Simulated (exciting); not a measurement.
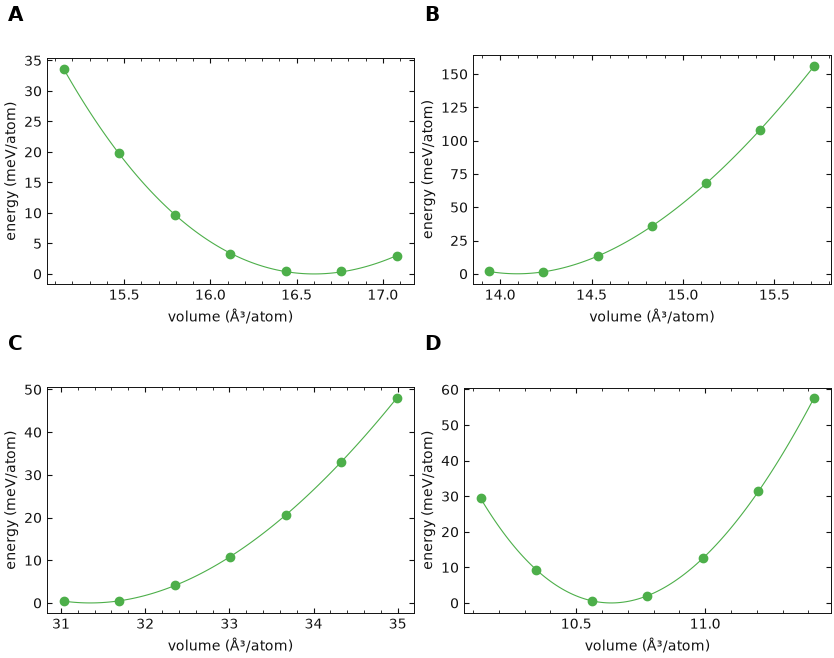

Each panel shows the energy against volume for one of these solids: Al, Im-3m (No. 229); TaN, P-6m2 (No. 187); Tc, Fm-3m (No. 225); Y, P6_3/mmc (No. 194).

Calculation (exciting sodium): all-electron LAPW DFT, no spin polarisation; energies at scaled volumes of the given cell, shape and fractions fixed, counted from the fit's minimum, third-order Birch-Murnaghan fit. Level: PBEsol.

**Which panel belongs to which solid?**

A is Al (energy from 0.40 meV/atom to 33.60 meV/atom, V0 16.6 Å³/atom, B0 73.1 GPa); B is Tc (energy from 1 meV/atom to 156 meV/atom, V0 14.09 Å³/atom, B0 327 GPa); C is Y (energy from 0.43 meV/atom to 48.07 meV/atom, V0 31.35 Å³/atom, B0 42.3 GPa); D is TaN (energy from 0.59 meV/atom to 57.64 meV/atom, V0 10.64 Å³/atom, B0 359 GPa).

For TaN, limits of the calculation: the atomic fractions, and in a volume scan the shape, are frozen while scaling, which makes layered, chain and framework solids too stiff.

For Y, limits of the calculation: the atomic fractions, and in a volume scan the shape, are frozen while scaling, which makes layered, chain and framework solids too stiff.

Timing: 28 of the runs behind this (PBEsol equation of state) took 14 s to 6.3 min of wall time each (median 42 s), on one thread of various Arm Neoverse and Intel Xeon processors. Launch command: `OMP_NUM_THREADS=1 exciting_smp`. The hosts were shared with other jobs, which can slow a run.
